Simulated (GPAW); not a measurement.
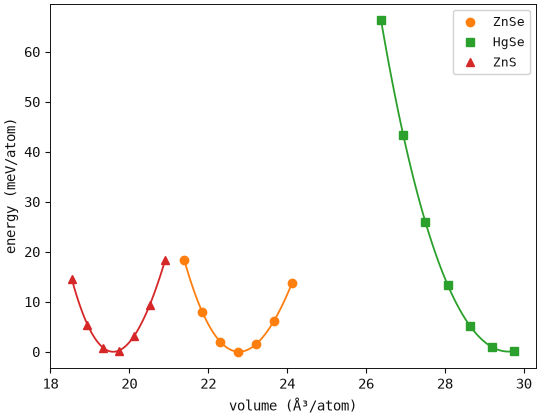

Plotted: energy against volume, with one curve for each compound, for HgSe, ZnS and ZnSe (all in space group F-43m (No. 216)).

Method: PAW DFT in plane waves, on a grid or in atomic orbitals, no spin polarisation; energies at scaled volumes of the given cell, shape and fractions fixed, counted from the fit's minimum, third-order Birch-Murnaghan fit (GPAW 26.7.0). Level: PBEint.

```csv
setting,value
occupations,Fermi–Dirac
smearing width,0.05 eV
potentials,PAW data sets made by gpaw setup for the functional
wave cutoff,600 eV
```

Settings that differ: ZnSe: k mesh 7×7×7; HgSe: k mesh 6×6×6; ZnS: k mesh 7×7×7.

**Order the curves by fitted equilibrium volume, smallest first.**

ZnS 19.593, ZnSe 22.782, HgSe 29.614 Å³/atom.

**Order the curves by fitted bulk modulus, smallest first.**

HgSe 47.7, ZnSe 61.8, ZnS 74.8 GPa.

Limits of the calculation: spin-orbit coupling left out, heavy elements (HgSe).

Cost: 3 timed runs behind this (PBEint equation of state; inputs of 2 atoms) took 70 to 90 s of wall time each, on one thread of various AMD EPYC and Arm Neoverse processors. The hosts were shared with other jobs.
